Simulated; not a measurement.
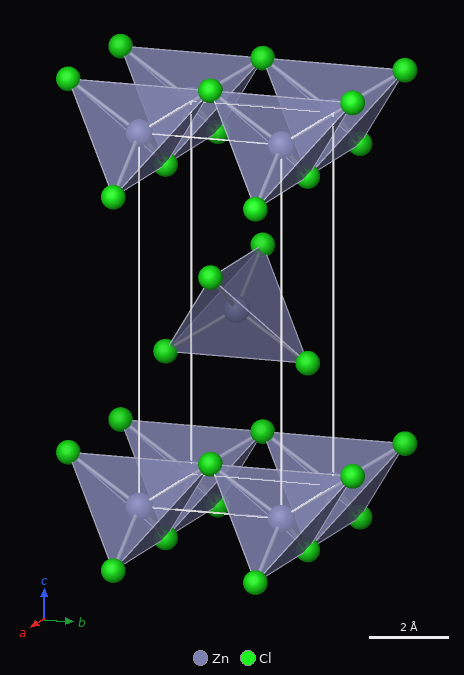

Crystal structure, polyhedral style, seen slightly off an axis. The conventional unit cell is outlined; an atom on or near a face, edge or corner is repeated at each equivalent position. Some neighbours outside the box are added.

ZnCl₂, space group P4_2/nmc (No. 137), a = 3.845 Å, b = 3.845 Å, c = 9.741 Å, α = 90.00°, β = 90.00°, γ = 90.00°. It goes back to a structure based on an entry of the Crystallography Open Database. The cell was then strained or its atoms displaced on purpose. It went into a calculation with the program.

This one geometry was computed with an electronic-structure code (DFT, plane waves, PAW) at three levels of theory: HSE06, r2SCAN and PBE.

**Which level gives the highest pressure at this volume, and what does that say about its equilibrium volume?**

Highest: PBE (1.4 GPa), which points to the largest equilibrium volume. Lowest, with the smallest volume: r2SCAN (-0.5 GPa). Levels within 0.5 GPa of each other can't be told apart.

**How does the band gap change with the level of theory?**

PBE: a gap of 3.60 eV, direct; r2SCAN: a gap of 4.21 eV, direct; HSE06: a gap of 5.12 eV, direct.

**Collect the results in a table.**

| level | cutoff (eV) | k-mesh of the run's cell | gap (eV) | pressure (GPa) |
| --- | --- | --- | --- | --- |
| HSE06 | 420 | 4×4×2 | 5.12 | 0.7 |
| r2SCAN | 500 | 8×8×4 | 4.21 | -0.5 |
| PBE | 420 | 8×8×4 | 3.60 | 1.4 |

Gaps are taken on the k-mesh, the band path or extra points of each run.

Wall time of the runs with 6 atoms in the input: PBE single point, 3.4 s; r2SCAN single point, 8.3 s; HSE06 single point, 44 s. They ran on 4 threads of Arm Neoverse V2. Launch command: `dft run input.yaml --threads 4 --pin off --max-ram 4608MiB --backend cpu --events-out ev --progress --plain --runs-dir out`. Each time covers all that its run computed. The hosts were shared, and the program was a development build.
